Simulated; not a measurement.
Consider Al2ZnS4.

The calculation's input:

```
crystal:
  lattice:
    - [1.8344779327, 1.0591363283, 11.4811412912]
    - [-1.8344779327, 1.0591363283, 11.4811412912]
    - [0.0, -2.1182726566, 11.4811412912]
  atoms:
    - { symbol: Al, position: [0.0006658976, 0.0006658976, 0.0006658976] }
    - { symbol: Al, position: [0.2302331321, 0.2302331321, 0.2302331321] }
    - { symbol: Zn, position: [0.7715950993, 0.7715950993, 0.7715950993] }
    - { symbol: S, position: [0.1322389818, 0.1322389818, 0.1322389818] }
    - { symbol: S, position: [0.8719505341, 0.8719505341, 0.8719505341] }
    - { symbol: S, position: [0.7001316514, 0.7001316514, 0.7001316514] }
    - { symbol: S, position: [0.2945565834, 0.2945565834, 0.2945565834] }
basis:
  ecutwfc: 520.0
kpoints:
  mp_grid: { grid: [12, 12, 12] }
hamiltonian:
  xc: pbe
  dispersion: d3bj
scf:
  occupations: { method: gaussian, width: 0.03 }
output:
  forces: true
  stress: true
  eigenvalues: true
  write_density: true
  write_potential: true
  elf: true
  volumetric_format: npy
```

Run with:

```sh
dft run input.yaml --threads 4 --pin off --max-ram 8192MiB --backend cpu --events-out ev --progress --plain --runs-dir out
```

Below, planes, directions and counts refer to the conventional cell (a = 3.67 Å, b = 3.67 Å, c = 34.44 Å, α = 90.00°, β = 90.00°, γ = 120.00°).

Space group R3m; a structure from a database of computed crystals, not necessarily the ambient phase; changed on purpose from its base cell (shift of S4 along [0 0 1], its symmetry partners moved alike: -0.188 A in the relaxed cell; c/a of the conventional cell at fixed volume 9.3878); not relaxed (largest force 1.0 eV/Å).

These are results of DFT PBE+D3(BJ), scalar-relativistic, plane waves, PAW, not measurements.

> What will maps of the valence pseudo-density and electron localisation function show?

Al–S (2.22 Å): ρ is about 0.64 e/Å³ halfway; the ELF peaks at about 0.90 between the atoms (a polar covalent bond).
Zn–S (2.32 Å): the density is about 0.54 e/Å³ at the midpoint; the ELF peaks at about 0.90 in the valence shell of S, 0.8 Å from its nucleus, and is about 0.55 at the midpoint.
Al–S (2.29 Å): the density is about 0.58 e/Å³ at the midpoint; the ELF peaks at about 0.90 between the atoms: a polar covalent bond.
Al–S (2.40 Å): the density is about 0.49 e/Å³ at the midpoint; the ELF peaks at about 0.90 in the valence shell of S, 0.9 Å from its nucleus, and is about 0.90 at the midpoint.

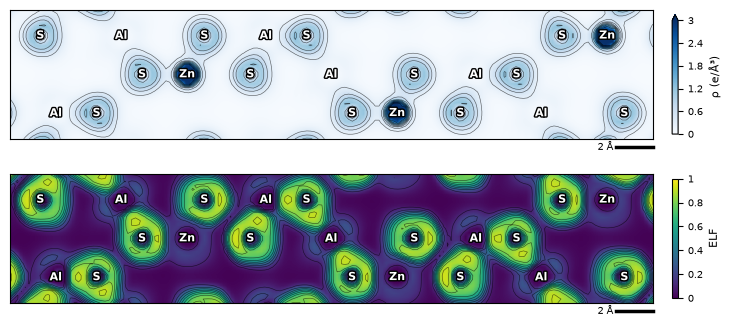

Computed valence pseudo-density and electron localisation function on the (110) plane of the conventional cell, in this order. 

Core electrons are frozen (PAW), so the fields are smoothed inside the atomic spheres.

Timing: the PBE+D3(BJ) single point behind this (7 atoms in its input) took 16 s of wall time on 4 threads of Intel Xeon Platinum 8488C (Sapphire Rapids), with a peak memory of 1.1 GiB. The host was shared, and the program was a development build.
